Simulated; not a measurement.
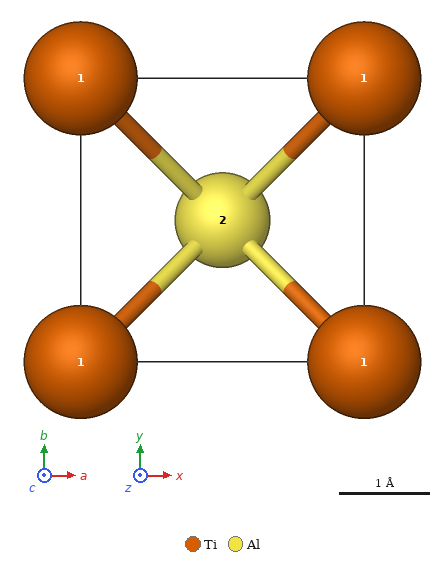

A scan of a crystal of TiAl (Pm-3m): the cell is strained in shear in the xy plane, with the atoms kept at their fractional coordinates. x, y and z are the Cartesian axes of the input. The picture shows the reference cell. Style: ball-and-stick. Shown: the cell of the calculation, along the c axis.

Theory: DFT PBEsol, scalar-relativistic, plane waves, PAW. Settings: plane-wave cutoff 420 eV; k-point mesh 20 × 20 × 20; occupations gaussian; smearing width 0.15 eV; no spin polarisation. Energies (free energies at the smearing named) are counted from the relaxed crystal.

The input:
```yaml
crystal:
  lattice:
    - [3.1564740774, 0.0, 0.0]
    - [0.0, 3.1564740774, 0.0]
    - [0.0, 0.0, 3.1564740774]
  atoms:
    - { symbol: Ti, position: [0.0, 0.0, 0.0] }
    - { symbol: Al, position: [0.5, 0.5, 0.5] }
basis:
  ecutwfc: 420
kpoints:
  mp_grid: { grid: [20, 20, 20] }
hamiltonian:
  xc: pbesol
scf:
  occupations: { method: gaussian, width: 0.15 }
output:
  forces: true
  stress: true
  eigenvalues: true
```

Command:
```bash
dft run input.yaml --threads 1 --pin off --max-ram 2560MiB --backend cpu --events-out ev --progress --plain --runs-dir out
```

Question: What energies does the calculation give (the strain: −0.1000, −0.0750, −0.0500, −0.0250, 0.0000, 0.0125, 0.0250, 0.0375, 0.0500, 0.0625, 0.0750, 0.0875, 0.1000)?

Answer:
| engineering shear strain | ΔE (meV/atom) |
| --- | --- |
| −0.1000 | 38.7 |
| −0.0750 | 21.2 |
| −0.0500 | 9.2 |
| −0.0250 | 2.3 |
| 0.0000 | 0.0 |
| 0.0125 | 0.6 |
| 0.0250 | 2.3 |
| 0.0375 | 5.1 |
| 0.0500 | 9.2 |
| 0.0625 | 14.5 |
| 0.0750 | 21.2 |
| 0.0875 | 29.2 |
| 0.1000 | 38.7 |

Points that are alike by symmetry were computed once.

Of the computed points the lowest is at the strain 0.00, 0.0 meV/atom. The end points stand at 38.7 meV/atom (−0.10) and 38.7 meV/atom (0.10). The curvature at zero strain, (1/V) d²E/dε², is about 74 GPa; it is C₆₆ with clamped ions. The distortion takes the space group from Pm-3m to Cmmm. At the strain −0.10 the cell of the drawing goes a 3.156 → 3.160 Å, b 3.156 → 3.160 Å, γ 90.0° → 95.7°.

Run times: 9 of the runs behind this (PBEsol single point; inputs of 2 atoms) needed 2.5 to 13 s of wall time each (median 10 s), on one thread of AMD EPYC 9R45 (Zen 5). The hosts were shared, so the times are rough. The program was a development build.
